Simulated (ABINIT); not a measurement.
Run report: Al, phonon bands calculation (part 3 of 3)

Al (Im-3m, 1 atom in the cell); Kohn-Sham DFT of a periodic cell, LDA, PseudoDojo NC SR LDA v0.4.1 standard, no spin polarisation (ABINIT 10.8.3); cutoff 435.38 eV, 12×12×12 k-mesh, Gaussian smearing of 0.1 eV. The structure derives from a Materials Project entry.

Geometry of the input (Å; fractional positions):
```
-1.5912  1.5912  1.5912
1.5912  -1.5912  1.5912
1.5912  1.5912  -1.5912
Al 0.0000  0.0000  0.0000
```

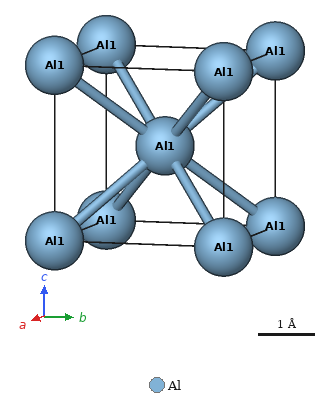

Figure 1. The structure as given in the input (ball-and-stick view of the cell 2 times as large as that of the calculation, set on its symmetry axes, seen slightly off an axis; atoms are numbered from 1 in the order of the input). An atom can appear more than once, as a periodic image.

Key numbers

| quantity | value |
| --- | --- |
| outcome | converged |
| space group (tolerance 0.01 Å) | Im-3m (229) |
| electrons treated | 3 |
| free energy | −64.1969 eV |
| Fermi energy | 7.783 eV |
| gap on the k-point mesh | none (metallic) |
| pressure | 0.05 GPa |
| largest force (length of the vector) | under 0.001 eV/Å |
| wall time | 55 s (CPU time 3.6 min) |
| peak memory | 0.56 GiB |

Notes

Further notes kept with the run: chneut/=0 not allowed with q/=0 => chneut reset to 0 locally; asr/=0 not allowed with q/=0 => asr reset to 0 locally.

Hardware: 4 MPI ranks of AMD EPYC 7R43 (Zen 3). The host was shared with other jobs.
